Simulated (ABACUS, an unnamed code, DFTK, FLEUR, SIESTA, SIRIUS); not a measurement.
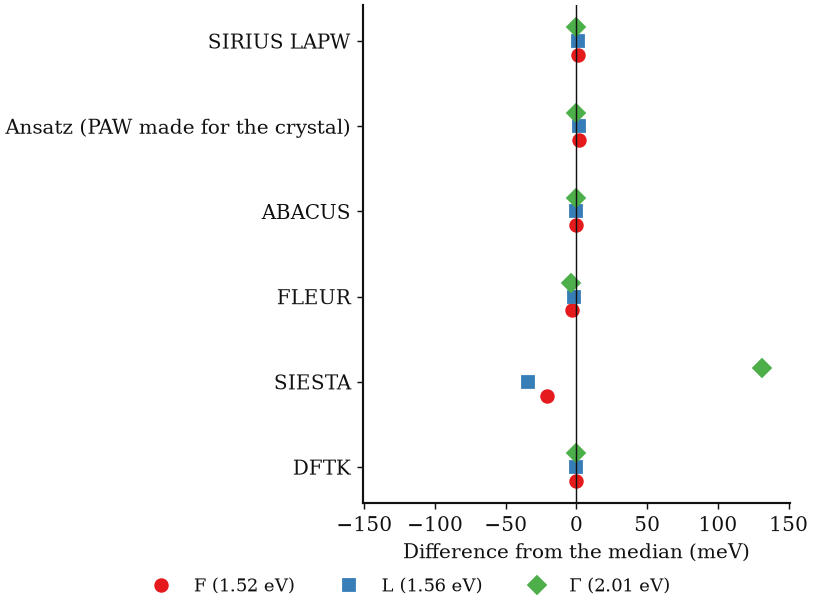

Lowest conduction level at each named k point, counted from the valence-band top at Z, for MoS₂, space group R3m, 3 atoms in the primitive cell; a = 3.160 Å, c = 18.450 Å (hexagonal axes). Six programs ran PBEsol (no spin polarisation, no spin-orbit coupling) on the same cell and 10×10×10 k mesh. The plot shows each result less the median of the plane-wave and all-electron runs, which the legend gives. In reduced coordinates of the cell that was run, F is (0.5, 0.5, 0), L is (0.5, 0, 0) and Z is (0.5, 0.5, 0.5). The smallest gap over all k points computed is less than these values: 0.91 eV in the unnamed code (PAW made for the crystal), from the valence top at Z to the conduction bottom at (0, 0.2, −0.2) in reduced coordinates.

**What spread should one expect between these programs?**

The plane-wave and all-electron programs (unnamed code (PAW made for the crystal), FLEUR, DFTK, ABACUS and SIRIUS LAPW) agree within 5 meV at these points. SIESTA departs by up to +131 meV (at Γ).

```
                          program          kind  valence electrons  F (eV)  L (eV)  Γ (eV)
                             DFTK   plane waves                 26   1.517   1.563   2.010
                           SIESTA   local basis                 26   1.496   1.529   2.141
                            FLEUR  all-electron                  –   1.514   1.561   2.006
                           ABACUS   plane waves                 26   1.517   1.563   2.010
unnamed code (PAW made for the crystal)  all-electron                  –   1.519   1.565   2.010
                      SIRIUS LAPW  all-electron                  –   1.518   1.564   2.010
```

Settings. dojo.nc.sr.pbesol.v0_4_1.standard.upf (PBEsol), 1088 eV cutoff, Fermi-Dirac smearing of 0.05 eV (DFTK 0.8.2). PseudoDojo 0.4 standard (PBEsol files), Fermi-Dirac smearing of 0.05 eV (SIESTA 5.4.2). all-electron, Fermi-Dirac smearing of 0.05 eV (FLEUR MaX-R8.1 (later development tree)). PseudoDojo NC SR 0.4.1 PBEsol standard, 1102 eV cutoff, Fermi-Dirac smearing of 0.05 eV (ABACUS 3.10.1). PAW data sets made for the crystal, fixed occupations (unnamed code). all-electron FP-LAPW, Fermi-Dirac smearing of 0.05 eV (SIRIUS 7.12.0).

Spin-orbit coupling is left out, which matters for Mo. LDA, GGA and most meta-GGA functionals understate gaps. SIESTA: the basis of atomic orbitals isn't converged, which shifts gaps and empty levels.

Wall-clock times with 3 atoms in the input, where recorded: unnamed code, 3.5 min on 2 threads. The hosts were shared, and the unnamed code was a development build.
